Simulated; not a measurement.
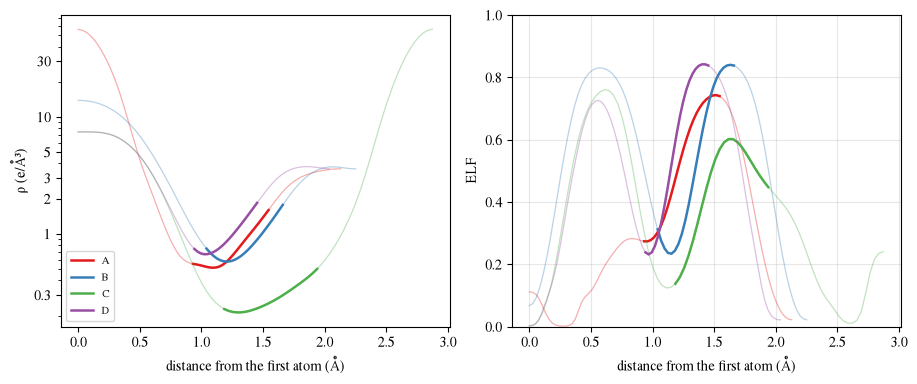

Gd₄Sc₄Ge₄N (slab). Valence electron density and electron localisation function along straight lines between neighbouring atoms. Thin, pale parts lie inside the atomic spheres.

Relaxed with some atoms or directions held in place (force components of up to 0.5 eV/Å remain); the SCF solution may not be the lowest one; spin-polarised.

Method: DFT PBE, scalar-relativistic, plane waves, PAW.

In a PAW calculation such maps are meaningful between the atoms, not at the nuclei.

```yaml
crystal:
  lattice:
    - [4.25962, 0.00000, 0.00000]
    - [0.00000, 4.25962, 0.00000]
    - [0.00000, 0.00000, 32.44755]
  atoms:
    - { symbol: Gd, position: [0.00000, 0.00000, 0.26196] }
    - { symbol: Ge, position: [0.50000, 0.50000, 0.28707] }
    - { symbol: Sc, position: [0.00000, 0.50000, 0.34796] }
    - { symbol: Sc, position: [0.50000, 0.00000, 0.34796] }
    - { symbol: Ge, position: [0.50000, 0.50000, 0.40885] }
    - { symbol: Gd, position: [0.00000, 0.00000, 0.43396] }
    - { symbol: Gd, position: [0.50000, 0.50000, 0.50479] }
    - { symbol: Ge, position: [0.00000, 0.00000, 0.52889] }
    - { symbol: Sc, position: [0.50000, 0.00000, 0.58833] }
    - { symbol: Sc, position: [0.00000, 0.50000, 0.59259] }
    - { symbol: Ge, position: [0.00000, 0.00000, 0.65458] }
    - { symbol: Gd, position: [0.50000, 0.50000, 0.67786] }
    - { symbol: N, position: [0.00000, 0.50000, 0.65540] }
```

Which curve belongs to which contact (Gd–N, Ge–N, Sc–Ge and Sc–N)? The first atom named is at distance zero.

Answer. Curve A: Ge–N (2.13 Å): the density is about 0.52 e/Å³ at the midpoint; the ELF peaks at about 0.75 in the valence shell of N, 0.6 Å from its nucleus, and is about 0.30 at the midpoint. Curve B: Gd–N (2.25 Å): ρ is about 0.62 e/Å³ halfway; the ELF peaks at about 0.85 in the valence shell of N, 0.6 Å from its nucleus, and drops to about 0.25 between the two atoms; no localised pair shows between them. Curve C: Sc–Ge (2.87 Å): the density is about 0.23 e/Å³ at the midpoint; the ELF peaks at about 0.60 in the valence shell of Ge, 1.3 Å from its nucleus, and is about 0.45 at the midpoint. Curve D: Sc–N (2.04 Å): ρ at the midpoint is about 0.67 e/Å³; the ELF peaks at about 0.85 in the valence shell of N, 0.6 Å from its nucleus, and is about 0.25 at the midpoint; no localised pair shows between them.

Cost: the PBE relaxation behind this (13 atoms in its input) needed 59 min of wall time on 8 threads of Arm Neoverse N1, with a peak memory of 6.9 GiB. Command: `dft run input.yaml --threads 8 --pin off --max-ram 14336MiB --backend cpu --events-out ev --progress --plain --runs-dir out`. The host was shared, and the program was a development build.
